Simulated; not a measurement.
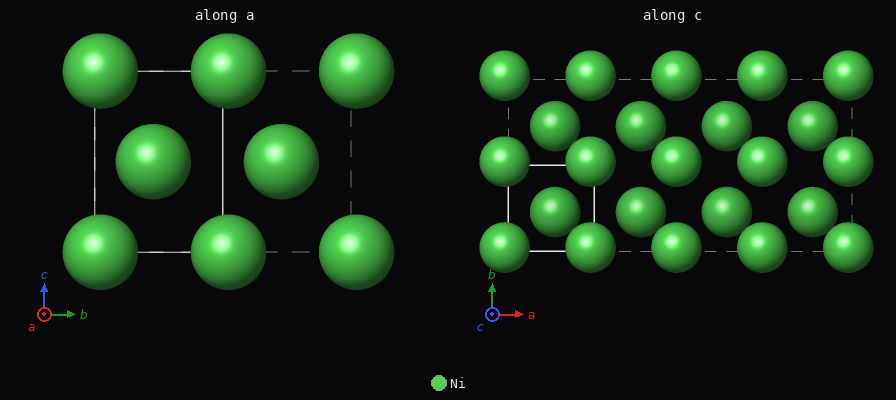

The figure gives a spheres-only picture of the atoms, viewed along the a axis and along the c axis. The picture spans 4×2×1 cells, one simulation cell being drawn with solid lines.

The run was set up as follows:
```yaml
crystal:
  lattice:
    - [0.0, -1.7315750128, -1.7315750128]
    - [0.0, 1.7315750128, -1.7315750128]
    - [3.4631500256, 0.0, 0.0]
  atoms:
    - { symbol: Ni, position: [0.5433131683, 0.4566868317, 0.5], spin: 0.73 }
    - { symbol: Ni, position: [-0.0433131683, 0.0433131683, 0.0], spin: 0.73 }
basis:
  ecutwfc: 420
kpoints:
  mp_grid: { grid: [24, 24, 18] }
hamiltonian:
  xc: pbesol
scf:
  occupations: { method: gaussian, width: 0.15 }
output:
  forces: true
  stress: true
  eigenvalues: true
  populations: true
magnetization:
  spin_polarized: true
```
Run as:
```sh
dft run input.yaml --threads 2 --pin off --max-ram 5120MiB --backend cpu --events-out ev --progress --plain --runs-dir out
```

Computational set-up: DFT PBEsol, scalar-relativistic, plane waves, PAW, plane-wave cutoff 420 eV, 24×24×18 k-mesh, Gaussian smearing of 0.15 eV, collinear spins.

What is the electronic character?

Answer. A metal: bands cross the Fermi level.

Give the pressure and its sign.

Answer. The computed pressure is 5.9 GPa (compressed: it would expand). The stress isn't hydrostatic: its largest component is 12.1 GPa in size.

Is a magnetic moment found?

Answer. Yes: the net moment is 1.3 μB and the absolute magnetisation 1.4 μB for the cell drawn.

Its origin is a structure as deposited in the Crystallography Open Database. The cell was then strained or its atoms displaced on purpose. It was the input of a calculation with the program.

At this level of theory the run's own cell isn't at rest (compressed, at 6 GPa and force components up to 1.7 eV/Å), so its distances can differ from those at equilibrium, the more so the softer the solid, and its magnetic state may change on relaxation.

The PBEsol single point behind this (2 atoms in its input) took 24 s on 2 threads of AMD EPYC 9R45 (Zen 5), with a peak memory of 1.4 GiB. The host was shared, and the program was a development build.
